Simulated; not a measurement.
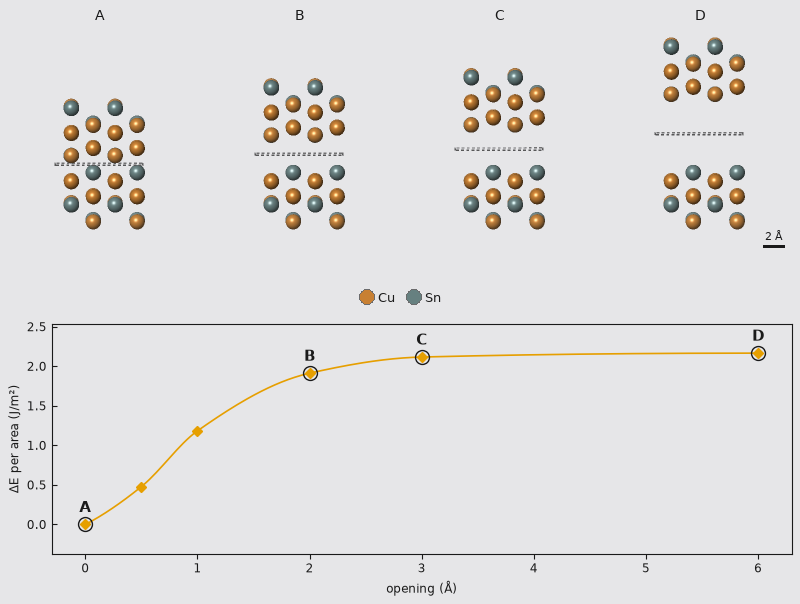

Crystalline Cu3Sn (P6_3/mmc): the crystal is pulled apart rigidly along the normal of the (1 0 0) plane of the conventional cell, at a cut between a plane of Cu/Sn below and one of Cu/Sn above, 1.57 Å apart. One cut stands in each cell, which starts 9.4 Å high; nothing is relaxed, and the dashed outline marks the cut. The lettered frames are marked on the plot. The picture is a spheres-only view of the layers on both sides of the cut, seen from the side, nearly along the cut plane.

These are results of DFT PBEsol, scalar-relativistic, plane waves, PAW, not measurements. (plane-wave cutoff 420 eV; k-point mesh 7 × 9 × 4; occupations gaussian; smearing width 0.15 eV; no spin polarisation). Energies (free energies at the smearing named) are counted from the relaxed crystal.

> What does the scan show?

At the widest opening, 6.00 Å, the energy has risen by 2.166 J/m², where the curve has levelled off: this is the ideal work of separation, the sum of the two unrelaxed surface energies of a slab 9.4 Å thick. The steepest rise lies between 0.50 Å and 1.00 Å, with a mean traction of about 14 GPa.

Time and hardware: 6 of the runs behind this (PBEsol single point; inputs of 16 atoms) took 70 s to 3.3 min of wall time each (median 88 s), on 2 threads of Arm Neoverse V2. Launch command: `dft run input.yaml --threads 2 --pin off --max-ram 5120MiB --backend cpu --events-out ev --progress --plain --runs-dir out`. The hosts were shared with other jobs. The program was a development build.
